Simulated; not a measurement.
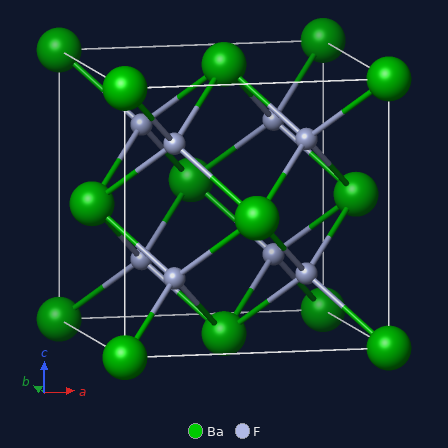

System: BaF₂, space group Fm-3m (No. 225). The picture shows the conventional cell.

Input of the run:
```
crystal:
  lattice:
    - [0.0, 3.0528591147, 3.0528591147]
    - [3.0528591147, 0.0, 3.0528591147]
    - [3.0528591147, 3.0528591147, 0.0]
  atoms:
    - { symbol: Ba, position: [0.0, 0.0, 0.0] }
    - { symbol: F, position: [0.25, 0.25, 0.25] }
    - { symbol: F, position: [0.75, 0.75, 0.75] }
basis:
  ecutwfc: 420
kpoints:
  mp_grid: { grid: [6, 6, 6] }
hamiltonian:
  xc: pbesol
scf:
  occupations: { method: fixed }
output:
  eigenvalues: true
phonons:
  method: dfpt
  dielectric: true
  rigid_motions: translations
  eigenvectors: true
```

Command:
```bash
dft run input.yaml --threads 1 --pin off --max-ram 1228MiB --backend cpu --events-out ev --progress --plain --runs-dir out
```

Method: optical phonons of an insulator on the approach to the zone centre along x, y and z with the field of polar modes, imaginary frequencies are negative; plane waves with PAW datasets. Level: PBEsol, no spin polarisation.

wave cutoff 420 eV; k mesh 6×6×6; occupations fixed; pressure 1 GPa.

Describe the result: the polar optical modes, transverse and longitudinal, approaching the zone centre along x.

The transverse (TO, twofold) lines lie at 188.2 and the longitudinal (LO) ones at 343.8 cm⁻¹, the same along x, y and z by the cubic symmetry.

```csv
at,frequency (cm⁻¹),degeneracy,dipole strength ((D/Å)²/amu)
x,188.2,2,10.7
x,247.7,3,0
x,343.8,1,5.37
```

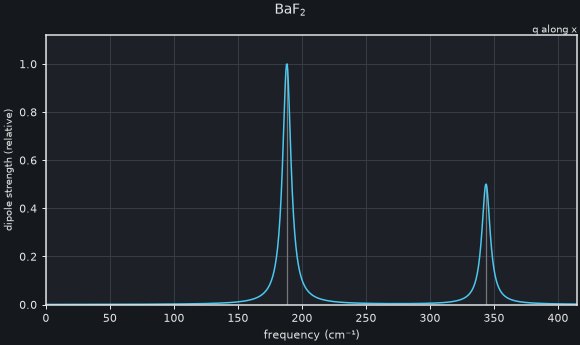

Lines are broadened by Lorentzians of 8 cm⁻¹ full width; the spectrum is scaled to its strongest line.

Timing: the PBEsol phonon run behind this needed 38 s of wall time on one thread of Arm Neoverse N1, with a peak memory of 0.52 GiB. The host was shared, and the program was a development build.
